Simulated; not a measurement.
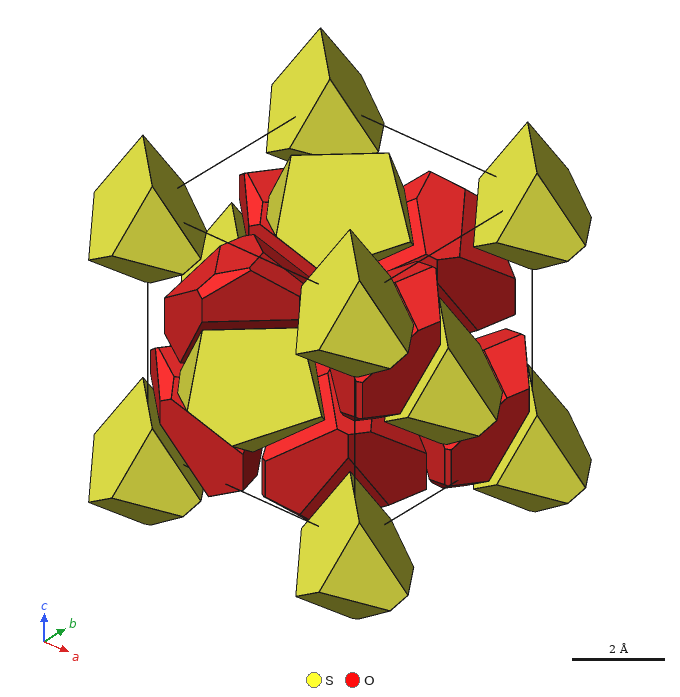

Computed Voronoi cells of the atoms in the unit cell of SO₂ (space group Aea2 (No. 41), a = 5.994 Å, b = 5.928 Å, c = 6.218 Å, α = 90.00°, β = 90.00°, γ = 90.00°), coloured by the element inside, shrunk a little to part them. Source: the geometry relaxed with the program, DFT r2SCAN, scalar-relativistic, plane waves, PAW.

```
site  Wyckoff       x       y       z
   S       4a  0.5000  0.5000  0.9976
   O       8b  0.3588  0.6502  0.1192
```

Question: What share of the volume falls to each element, and how large are the cells?

Answer: O: 20.8 Å³ per atom, 75 % of the volume; S: 13.6 Å³ per atom, 25 % of the volume. The partition uses no radii, so it reflects positions alone and not ionic sizes.

The r2SCAN cell relaxation behind this (6 atoms in its input) took 1.9 min of wall time on one thread (processor not recorded). The program was a development build.
